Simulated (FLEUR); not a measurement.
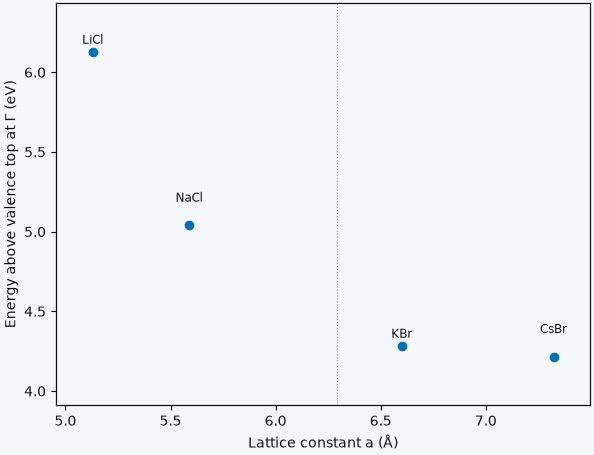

Lowest conduction level at Γ, counted from the valence-band top at Γ, for five rocksalt crystals against the lattice constant, each in its database cell. All by FLEUR with PBEsol, without spin-orbit coupling, no moments; potentials: all-electron.

```csv
compound,a (Å),k mesh,Γ (eV)
LiCl,5.130,9×9×9,6.13
NaCl,5.588,8×8×8,5.04
KBr,6.600,7×7×7,4.28
CsBr,7.322,6×6×6,4.22
```

> KCl (a = 6.293 Å, dotted line) is left out. Estimate its value at Γ.

A straight line through the other values at Γ gives 4.81 eV. The run gives 5.03 eV at Γ, so the line misses by 0.22 eV: a straight line in the lattice constant doesn't capture this level.

> Does the value at Γ follow the lattice constant?

Loosely: it tends to fall by about 0.8 eV per Å (correlation −0.91). More than one element changes from compound to compound, so size isn't the only cause. The lowest value is 4.22 eV (CsBr) and the highest 6.13 eV (LiCl).

LDA, GGA and most meta-GGA functionals understate gaps. Spin-orbit coupling is left out, which matters for Cs and Br. NaCl: the cell is a database's computed one. The usual form of CsBr is CsCl-type. The cells are as the databases list them, so they lie at different pressures for this functional.

Run times: 5 timed runs behind this (PBEsol band structure; inputs of 2 atoms) took 18 to 86 s of wall time each (median 41 s), on one thread of various Arm Neoverse and Intel Xeon processors. Launch command of the longest: `inpgen -f crystal.txt -profile fast; fleur_MPI; fleur_MPI (bands)`. The hosts were shared, so the times are rough.
